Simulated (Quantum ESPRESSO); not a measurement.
Density-of-states run, with input and output: Ta (part 1 of 2)

The run: density-of-states run of Ta (Fm-3m, 1 atom in the cell). Method and program: Kohn-Sham DFT of a periodic cell, PBE0, spin-orbit coupling, PseudoDojo 0.4 FR PBEsol standard (Quantum ESPRESSO 7.5).

The structure derives from an entry of the Crystallography Open Database. The run did not end well.

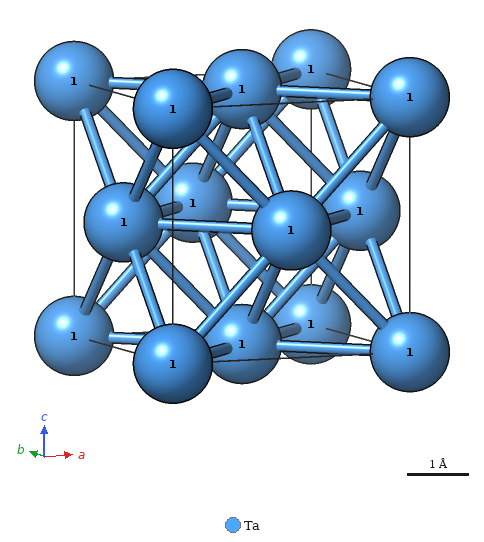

Fig. 1: The input geometry (ball-and-stick view of the cell 4 times as large as that of the calculation, set on its symmetry axes, seen slightly off an axis; atoms are numbered from 1 in the order of the input). Near neighbours in the crystal (not all of them lie inside the picture): Ta has 12 Ta at 2.98 Å.

Input file:
```
&CONTROL
  calculation = 'scf'
  prefix = 'pwscf'
  outdir = './tmp'
  pseudo_dir = './pseudo'
  tprnfor = .true.
  tstress = .true.
  disk_io = 'low'
/
&SYSTEM
  ibrav = 0
  nat = 1
  ntyp = 1
  ecutwfc = 58
  nbnd = 24
  input_dft = 'pbe0'
  occupations = 'smearing'
  smearing = 'fd'
  degauss = 0.00734986
  noncolin = .true.
  lspinorb = .true.
  nqx1 = 2
  nqx2 = 2
  nqx3 = 2
  ecutfock = 116
/
&ELECTRONS
  conv_thr = 1d-07
  electron_maxstep = 120
  mixing_beta = 0.5
  adaptive_thr = .true.
/
ATOMIC_SPECIES
Ta   180.9479 Ta.upf
CELL_PARAMETERS angstrom
   0.0000000000    2.1100000000    2.1100000000
   2.1100000000    0.0000000000    2.1100000000
   2.1100000000    2.1100000000    0.0000000000
ATOMIC_POSITIONS angstrom
Ta     0.0000000000    0.0000000000    0.0000000000
K_POINTS automatic
4 4 4 0 0 0
```

Hardware: 2 threads of Arm Neoverse V2, 24 GiB of memory available, shared host.

Launched with:
```bash
OMP_NUM_THREADS=1 mpirun -n 2 pw.x -in pw.in > pw.out
```

Log:
```
This program is part of the open-source Quantum ESPRESSO suite
     for quantum simulation of materials; please cite
         "P. Giannozzi et al., J. Phys.:Condens. Matter 21 395502 (2009);
         "P. Giannozzi et al., J. Phys.:Condens. Matter 29 465901 (2017);
         "P. Giannozzi et al., J. Chem. Phys. 152 154105 (2020);
          URL
     in publications or presentations arising from this work. More details at

     IMPORTANT: XC functional enforced from input :
     Exchange-correlation= PBE0
                           (   6   4   8   4   0   0   0)
     EXX-fraction              =        0.25
     Any further DFT definition will be discarded
     Please, verify this is what you really want

     Message from routine setup :
     BEWARE: nonlinear core correction is not consistent with hybrid XC
     Message from routine setup:
     using ibrav=0 with symmetry is DISCOURAGED, use correct ibrav instead

     Subspace diagonalization in iterative solution of the eigenvalue problem:
     a serial algorithm will be used

     EXX: q-point mesh:     2    2    2
     EXX: setup a grid of 40 q-points centered on each k-point
     (k+q)-points:
   0.0000000   0.0000000   0.0000000         1    1
  -0.3535534  -0.3535534   0.3535534         3    1
  -0.3535534   0.3535534  -0.3535534         3    4
  -0.7071068   0.0000000   0.0000000         7    1
   0.3535534  -0.3535534  -0.3535534         3    3
   0.0000000  -0.7071068   0.0000000         7    5
   0.0000000   0.0000000  -0.7071068         7    9
   0.3535534   0.3535534   0.3535534         3    2
   0.1767767   0.1767767  -0.1767767         2    1
  -0.1767767  -0.1767767   0.1767767         2   -1
  -0.1767767   0.5303301  -0.5303301         5    4
   0.1767767  -0.5303301   0.5303301         5   -4
   0.5303301  -0.1767767  -0.5303301         5   -8
  -0.5303301   0.1767767   0.5303301         5    8
  -0.5303301  -0.5303301  -0.1767767         5   11
   0.5303301   0.5303301   0.1767767         5  -11
   0.3535534   0.0000000   0.0000000         4    1
   0.0000000  -0.3535534   0.3535534         6    1
   0.0000000   0.3535534  -0.3535534         6   -1
  -0.3535534   0.0000000   0.0000000         4   -1
   0.0000000   0.3535534   0.3535534         6    2
   0.3535534  -0.7071068  -0.0000000         8    5
  -0.3535534   0.7071068   0.0000000         8   -5
   0.0000000  -0.3535534  -0.3535534         6   -2
  -0.1767767  -0.5303301   0.5303301         5    1
   0.1767767  -0.1767767   0.1767767         2    4
   0.1767767   0.5303301  -0.5303301         5   -1
  -0.1767767   0.1767767  -0.1767767         2   -4
  -0.5303301  -0.1767767  -0.5303301         5    5
   0.5303301  -0.5303301  -0.1767767         5  -10
   0.5303301   0.1767767   0.5303301         5   -5
  -0.5303301   0.5303301   0.1767767         5   10
  -0.7071068   0.3535534  -0.0000000         8    1
   0.3535534   0.0000000   0.3535534         6   -5
  -0.3535534   0.0000000   0.3535534         6   -6
   0.0000000   0.3535534   0.0000000         4    5
  -0.3535534   0.0000000  -0.3535534         6    5
   0.7071068  -0.3535534   0.0000000         8   -1
   0.0000000  -0.3535534   0.0000000         4   -5
   0.3535534   0.0000000  -0.3535534         6    6

     --------------------
     sticks:   dense  smooth     PW     G-vecs:    dense   smooth      PW
     Min         255     255     81                 3815     3815     681
     Max         256     256     82                 3816     3816     682
     Sum         511     511    163                 7631     7631    1363

     Using Slab Decomposition

     bravais-lattice index     =            0
     lattice parameter (alat)  =       5.6389  a.u.
     unit-cell volume          =     126.7868 (a.u.)^3
     number of atoms/cell      =            1
     number of atomic types    =            1
     number of electrons       =        13.00
     number of Kohn-Sham states=           24
     kinetic-energy cutoff     =      58.0000  Ry
     charge density cutoff     =     232.0000  Ry
     cutoff for Fock operator  =     116.0000  Ry
     scf convergence threshold =      1.0E-07
     mixing beta               =       0.5000
     number of iterations used =            8  plain     mixing
     Exchange-correlation= PBE0
                           (   6   4   8   4   0   0   0)
     EXX-fraction              =        0.25
     Non magnetic calculation with spin-orbit

     celldm(1)=   5.638925  celldm(2)=   0.000000  celldm(3)=   0.000000
     celldm(4)=   0.000000  celldm(5)=   0.000000  celldm(6)=   0.000000

     crystal axes: (cart. coord. in units of alat)
               a(1) = (   0.000000   0.707107   0.707107 )
               a(2) = (   0.707107   0.000000   0.707107 )
               a(3) = (   0.707107   0.707107   0.000000 )

     reciprocal axes: (cart. coord. in units 2 pi/alat)
               b(1) = ( -0.707107  0.707107  0.707107 )
               b(2) = (  0.707107 -0.707107  0.707107 )
               b(3) = (  0.707107  0.707107 -0.707107 )

     PseudoPot. # 1 for Ta read from file:
     Ta.upf
     Pseudo is Norm-conserving + core correction, Zval = 13.0
     Generated using ONCVPSP code by D. R. Hamann
     Using radial grid of 1484 points, 14 beta functions with:
                l(1) =   0
                l(2) =   0
                l(3) =   1
                l(4) =   1
                l(5) =   1
                l(6) =   1
                l(7) =   2
                l(8) =   2
                l(9) =   2
               l(10) =   2
               l(11) =   3
               l(12) =   3
               l(13) =   3
               l(14) =   3

     atomic species   valence    mass     pseudopotential
     Ta               13.00   180.94790     Ta( 1.00)

     48 Sym. Ops., with inversion, found

   Cartesian axes

     site n.     atom                  positions (alat units)
         1        Ta     tau(   1) = (   0.0000000   0.0000000   0.0000000  )

     number of k points=     8  Fermi-Dirac smearing, width (Ry)=  0.0073
                       cart. coord. in units 2pi/alat
        k(    1) = (   0.0000000   0.0000000   0.0000000), wk =   0.0156250
        k(    2) = (   0.1767767   0.1767767  -0.1767767), wk =   0.1250000
        k(    3) = (  -0.3535534  -0.3535534   0.3535534), wk =   0.0625000
        k(    4) = (   0.3535534   0.0000000   0.0000000), wk =   0.0937500
        k(    5) = (  -0.1767767  -0.5303301   0.5303301), wk =   0.3750000
        k(    6) = (   0.0000000  -0.3535534   0.3535534), wk =   0.1875000
        k(    7) = (  -0.7071068   0.0000000   0.0000000), wk =   0.0468750
        k(    8) = (  -0.7071068   0.3535534   0.0000000), wk =   0.0937500

     Dense  grid:     7631 G-vectors     FFT dimensions: (  27,  27,  27)

     EXX: ACE will be initialized later

     Initial potential from superposition of free atoms

     starting charge      12.9991, renormalised to      13.0000
     Starting wfcs are   20 randomized atomic wfcs +    4 random wfcs

     Self-consistent Calculation

     iteration #  1     ecut=    58.00 Ry     beta= 0.50
     Davidson diagonalization with overlap
     ethr =  1.00E-02,  avg # of iterations =  4.6

     total energy              =   -1819.16781090 Ry
     estimated scf accuracy    <       2.95543081 Ry

     iteration #  2     ecut=    58.00 Ry     beta= 0.50
     Davidson diagonalization with overlap
     ethr =  1.00E-02,  avg # of iterations =  2.0

     total energy              =   -1819.15109812 Ry
     estimated scf accuracy    <       0.35690489 Ry

     iteration #  3     ecut=    58.00 Ry     beta= 0.50
     Davidson diagonalization with overlap
     ethr =  2.75E-03,  avg # of iterations =  2.0

     total energy              =   -1819.17621946 Ry
     estimated scf accuracy    <       0.01867636 Ry

     iteration #  4     ecut=    58.00 Ry     beta= 0.50
     Davidson diagonalization with overlap
     ethr =  1.44E-04,  avg # of iterations =  3.2

     End of self-consistent calculation

          k = 0.0000 0.0000 0.0000 (   941 PWs)   bands (ev):

  ****************** -36.9903 -36.9903 -12.1331 -12.1331  -5.1086  -5.1086
    -5.1086  -5.1086  10.2488  10.2488  20.2001  20.2001  20.2001  20.2001
    20.4609  20.4609  24.3355  24.3355  24.3355  24.3355  28.9214  28.9215

          k = 0.1768 0.1768-0.1768 (   941 PWs)   bands (ev):

  ****************** -36.8864 -36.8864 -12.4435 -12.4435  -6.0179  -6.0179
    -5.2566  -5.2566  12.6280  12.6280  18.5488  18.5488  20.5529  20.5529
    20.8717  20.8717  23.9774  23.9774  24.2105  24.2105  29.3754  29.3756

          k =-0.3536-0.3536 0.3536 (   960 PWs)   bands (ev):

  ****************** -36.7803 -36.7803 -12.7734 -12.7734  -6.7401  -6.7401
    -5.3983  -5.3983  13.9928  13.9928  19.5997  19.5998  19.7391  19.7391
    20.0123  20.0123  27.2769  27.2769  27.5153  27.5153  31.3517  31.3517

          k = 0.3536 0.0000 0.0000 (   950 PWs)   bands (ev):

  ****************** -36.8521 -36.8521 -12.5247 -12.5247  -6.0822  -6.0822
    -5.5355  -5.5355  13.3699  13.3699  17.2273  17.2273  20.0792  20.0792
    22.4199  22.4199  22.7565  22.7565  25.6780  25.6780  34.6517  34.6520

          k =-0.1768-0.5303 0.5303 (   948 PWs)   bands (ev):

  ****************** -36.7463 -36.7462 -12.8156 -12.8156  -6.6900  -6.6900
    -5.8545  -5.8545  15.2999  15.2999  16.9502  16.9502  19.0958  19.0958
    22.3462  22.3462  26.9315  26.9316  27.6889  27.6889  30.2477  30.2479

          k = 0.0000-0.3536 0.3536 (   931 PWs)   bands (ev):

  ****************** -36.7812 -36.7812 -12.7274 -12.7274  -6.5552  -6.5552
    -5.7042  -5.7042  15.4962  15.4962  17.9395  17.9395  18.1711  18.1711
    21.6661  21.6661  23.5650  23.5650  28.6603  28.6603  31.6622  31.6634

          k =-0.7071 0.0000 0.0000 (   950 PWs)   bands (ev):

  ****************** -36.7119 -36.7119 -12.8977 -12.8977  -6.8300  -6.8300
    -5.9342  -5.9341  13.9511  13.9511  15.4436  15.4436  21.9550  21.9551
    27.4501  27.4501  28.2003  28.2003  28.5893  28.5893  29.0547  29.0579

          k =-0.7071 0.3536 0.0000 (   952 PWs)   bands (ev):

  ****************** -36.7112 -36.7112 -12.8876 -12.8876  -6.6714  -6.6714
    -6.2247  -6.2247  15.8436  15.8436  17.8887  17.8887  18.3701  18.3701
    21.5101  21.5101  28.3848  28.3848  29.6494  29.6640  30.6431  30.6472

     the Fermi energy is    17.4059 ev

!    total energy              =   -1819.17720689 Ry
     estimated scf accuracy    <       0.00009253 Ry
     smearing contrib. (-TS)   =      -0.00104571 Ry
     internal energy E=F+TS    =   -1819.17616118 Ry

     convergence has been achieved in   4 iterations

     Using ACE for calculation of exact exchange

     EXX grid:     2685 G-vectors     FFT dimensions: (  20,  20,  20)
     ACE projected onto    24 (nbndproj) and applied to    24 (nbnd) bands

     EXX: now go back to refine exchange calculation

     Self-consistent Calculation

     iteration #  1     ecut=    58.00 Ry     beta= 0.50
     Davidson diagonalization with overlap
     ethr =  1.44E-04,  avg # of iterations =  2.2

     total energy              =   -1814.97153669 Ry
     estimated scf accuracy    <       0.00292559 Ry

     iteration #  2     ecut=    58.00 Ry     beta= 0.50
     Davidson diagonalization with overlap
     ethr =  2.25E-05,  avg # of iterations =  2.1

     End of self-consistent calculation

          k = 0.0000 0.0000 0.0000 (   941 PWs)   bands (ev):

  ****************** -39.8485 -39.8484 -13.8941 -13.8941  -6.6865  -6.6865
    -6.6864  -6.6864   9.2804   9.2805  21.3812  21.3812  21.3812  21.3813
    21.6118  21.6118  25.9052  25.9052  25.9053  25.9053  29.9500  29.9501

          k = 0.1768 0.1768-0.1768 (   941 PWs)   bands (ev):

  ****************** -39.8254 -39.8254 -14.3620 -14.3620  -7.8351  -7.8351
    -6.9613  -6.9613  11.4079  11.4079  19.6346  19.6346  21.6306  21.6306
    21.9219  21.9219  25.3322  25.3322  25.5447  25.5447  30.3630  30.3630

          k =-0.3536-0.3536 0.3536 (   960 PWs)   bands (ev):

  ****************** -39.6042 -39.6042 -14.6688 -14.6687  -8.5653  -8.5652
    -7.0012  -7.0011  13.2148  13.2148  20.7038  20.7039  20.9505  20.9506
    21.1943  21.1943  28.9593  28.9593  29.1885  29.1885  33.0923  33.0925

          k = 0.3536 0.0000 0.0000 (   950 PWs)   bands (ev):

  ****************** -39.6697 -39.6697 -14.2665 -14.2665  -7.6664  -7.6664
    -7.1365  -7.1365  12.5446  12.5446  16.8268  16.8268  21.5489  21.5489
    24.0257  24.0257  24.3713  24.3713  27.3502  27.3502  36.3200  36.3200

          k =-0.1768-0.5303 0.5303 (   948 PWs)   bands (ev):

  ****************** -39.6386 -39.6385 -14.7681 -14.7681  -8.5964  -8.5963
    -7.5845  -7.5845  14.4094  14.4094  16.2030  16.2030  20.2256  20.2257
    23.5423  23.5423  28.2513  28.2513  29.3006  29.3006  31.8722  31.8723

          k = 0.0000-0.3536 0.3536 (   931 PWs)   bands (ev):

  ****************** -39.6087 -39.6087 -14.5501 -14.5501  -8.2995  -8.2995
    -7.3000  -7.3000  14.8214  14.8214  19.0231  19.0232  19.4492  19.4492
    22.9741  22.9741  25.2718  25.2718  30.3199  30.3199  33.2338  33.2350

          k =-0.7071 0.0000 0.0000 (   950 PWs)   bands (ev):

  ****************** -39.5099 -39.5098 -14.7664 -14.7663  -8.6379  -8.6378
    -7.5666  -7.5665  13.4312  13.4313  14.7731  14.7731  23.1305  23.1306
    29.2502  29.2503  29.9271  29.9271  30.3084  30.3084  30.5231  30.5246

          k =-0.7071 0.3536 0.0000 (   952 PWs)   bands (ev):

  ****************** -39.5408 -39.5407 -14.7317 -14.7317  -8.4669  -8.4669
    -7.8444  -7.8444  15.2637  15.2637  19.1022  19.1022  19.6647  19.6647
    23.0027  23.0027  30.0126  30.0126  31.1438  31.1523  32.3920  32.3977

     the Fermi energy is    16.9888 ev

!    total energy              =   -1814.97160462 Ry
     estimated scf accuracy    <       0.00023996 Ry
     smearing contrib. (-TS)   =      -0.00063634 Ry
     internal energy E=F+TS    =   -1814.97096828 Ry

     convergence has been achieved in   2 iterations

     Using ACE for calculation of exact exchange
     ACE projected onto    24 (nbndproj) and applied to    24 (nbnd) bands
```

Cost: the Quantum ESPRESSO run behind this lasted 23 s of wall time on 2 MPI ranks of Arm Neoverse V2. The machine was shared, so the time is rough.
